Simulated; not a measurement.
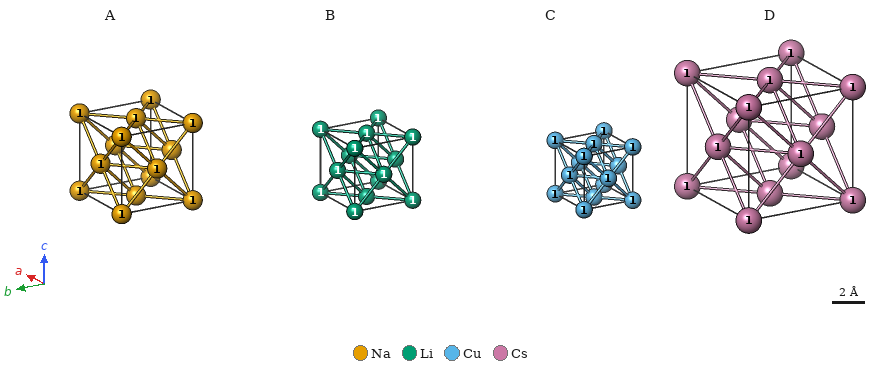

One structure type (space group I4/mmm for the parent) with different elements on its sites, each relaxed in cell and atoms to zero pressure (within 0.1 GPa). The picture is a ball-and-stick view of the conventional cell (4 times the calculation's cell), seen from a free direction. Lengths and directions refer to the drawn axes.

All numbers below come from DFT PBE, scalar-relativistic, plane waves, PAW. (plane-wave cutoff 420 eV; occupations gaussian; smearing width 0.1 eV; no spin polarisation) The k-mesh is chosen for each cell (16×16×16, 18×18×18, 22×22×22, 12×12×12).

### Give the formulas, and rank the crystals by volume per atom, smallest first.

C = Cu (12.0 Å³), B = Li (20.1 Å³), A = Na (37.0 Å³), D = Cs (115.9 Å³).

### Which have a band gap?

Na: metallic; Li: metallic; Cu: metallic; Cs: metallic.

Cost: 4 of the runs behind this (PBE cell relaxation) took 6.8 to 28 s of wall time each, on 1 to 4 threads of Intel Xeon at 2.3 GHz (where recorded). Some hosts were shared, so the times are rough. The program was a development build.
